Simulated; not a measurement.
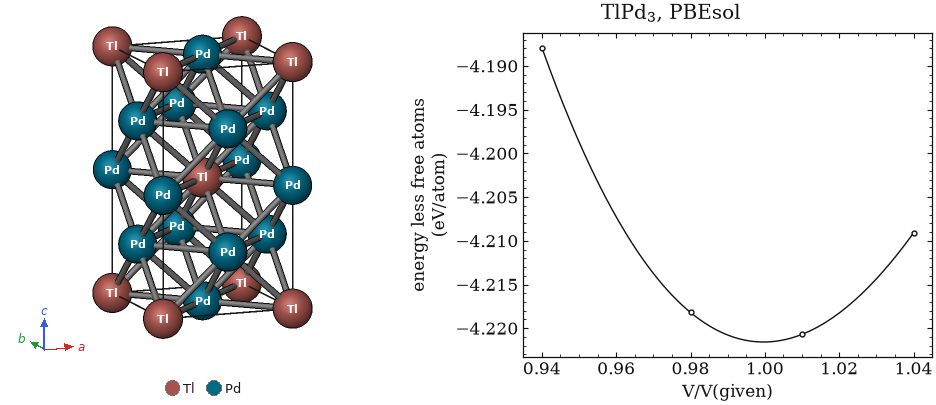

The figure shows the energy less free atoms against V/V(given) for TlPd₃, space group I4/mmm (No. 139). The conventional cell is drawn beside the plot.

Structure:
```xyz
4
Lattice="-2.0730 2.0730 3.7485 2.0730 -2.0730 3.7485 2.0730 2.0730 -3.7485" Properties=species:S:1:pos:R:3 pbc="T T T"
Tl    0.0000    0.0000    0.0000
Pd    0.0000    2.0730    1.8742
Pd    2.0730    0.0000    1.8742
Pd    0.0000    0.0000    3.7485
```

Calculation: periodic Kohn-Sham DFT of a crystal at fixed atoms, scaled to the stated factor times the given cell; pressure positive in compression, energy less spherical unpolarised free atoms. Level: PBEsol, no spin-orbit coupling.

- method: all-electron LAPW
- relativity: scalar
- k mesh: 12×12×12
- occupations: Fermi–Dirac
- smearing width: 0.08 eV
- basis error target: 1 (meV/atom)
- nucleus: Gaussian

V(given) is 16.11 Å³/atom.

From this curve and the settings, what does the calculation give for the pressure at the same points?

The pressure falls from 12.0 GPa at V/V(given) 0.94 to −5.9 GPa at 1.04, and changes sign near 1.00.

```tsv
V/V(given)	pressure (GPa)
0.94	12.0
0.98	3.5
1.01	-1.7
1.04	-5.9
```

Keep in mind: no spin-orbit coupling on heavy atoms; shape and atomic fractions are frozen while scaling, which makes layered, chain and framework solids too stiff.

Time and hardware: 4 timed runs behind this (inputs of 4 atoms) took 2.3 to 3 min of wall time each, on one thread of Intel Xeon 6975P-C (Granite Rapids). Launch command: `dft run input.yaml --threads 1 --pin off --max-ram 4096MiB --backend cpu --events-out ev --progress --plain --runs-dir out`. The hosts were shared, so the times are rough. The program was a development build.
